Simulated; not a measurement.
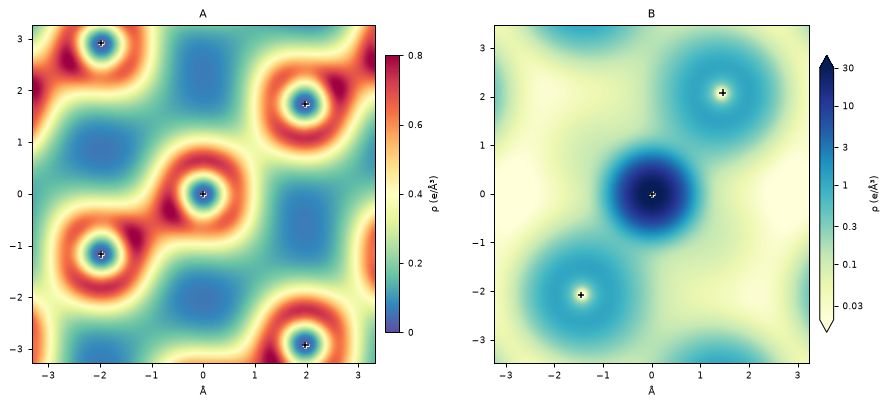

The valence electron density of 2 systems, each on a plane through atoms (crosses mark nuclei in the plane).

Computed with an electronic-structure code, DFT PBE+D3(BJ), scalar-relativistic, plane waves, PAW.

System 1: HfS2, the (110) plane of the conventional cell. Space group P-3m1; a cell that goes back to a database of computed crystals (as listed there, or changed since), not necessarily the ambient phase.

System 2: P, the (010) plane of the conventional cell. Space group C2/m; a structure from a database of computed crystals, not necessarily the ambient phase; changed on purpose from its base cell (strain -0.0400 x Voigt [1, 0, 0, 0, 0, 0], atoms carried along); computed pressure about 5 GPa in this cell.

Which map belongs to which system?

Answer. Panel A is system 2, P: the plane holds P. P–P (2.30 Å): ρ at the midpoint is about 0.68 e/Å³. Panel B is system 1, HfS2: the plane holds Hf and S. Hf–S (2.54 Å): ρ at the midpoint is about 0.46 e/Å³.

Wall-clock times: PBE+D3(BJ) cell relaxation (3 atoms), 49 s on one thread of Arm Neoverse V2; PBE+D3(BJ) single point (2 atoms), 76 s on one thread of Arm Neoverse V1. Each time covers all that its run computed. The hosts were shared, and the program was a development build.
